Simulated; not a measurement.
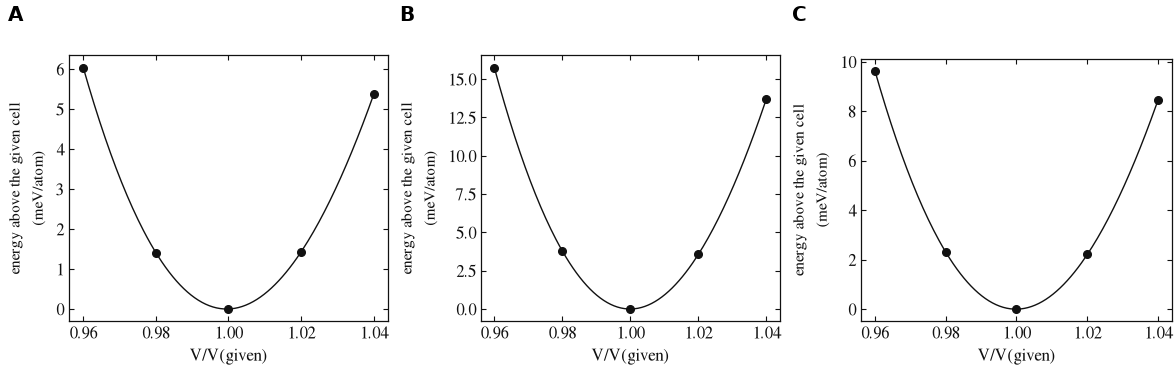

Each panel shows the energy above the given cell against V/V(given) for one of these solids: LiHfSe₂, P-3m1 (No. 164), 18.4 Å³/atom; ScTe, P6_3/mmc (No. 194), 23.8 Å³/atom; Si₂Mo, I4/mmm (No. 139), 13.1 Å³/atom.

Method: plane-wave density functional theory, PAW datasets, Gaussian smearing 0.05 eV: equation of state, the given zero-pressure cell scaled in volume with shape and atoms relaxed (as far as symmetry leaves them free). Level: LDA, no spin polarisation. The state reached is without moments.

Which panel belongs to which solid?

Answer. A is LiHfSe₂ (energy above the given cell from 0.00 meV/atom to 6.04 meV/atom); B is Si₂Mo (energy above the given cell from 0.00 meV/atom to 15.76 meV/atom); C is ScTe (energy above the given cell from 0.00 meV/atom to 9.64 meV/atom).

For LiHfSe₂, limits of the calculation: no spin-orbit coupling, which matters for these elements.

For ScTe, limits of the calculation: no spin-orbit coupling, which matters for these elements.

Time and hardware: 15 of the runs behind this (LDA fixed-volume relaxation; inputs of 3 to 4 atoms) took 3.2 to 7 s of wall time each (median 4.2 s), on 4 threads of Arm Neoverse V1 or Arm Neoverse V2. The hosts were shared with other jobs. The program was a development build.
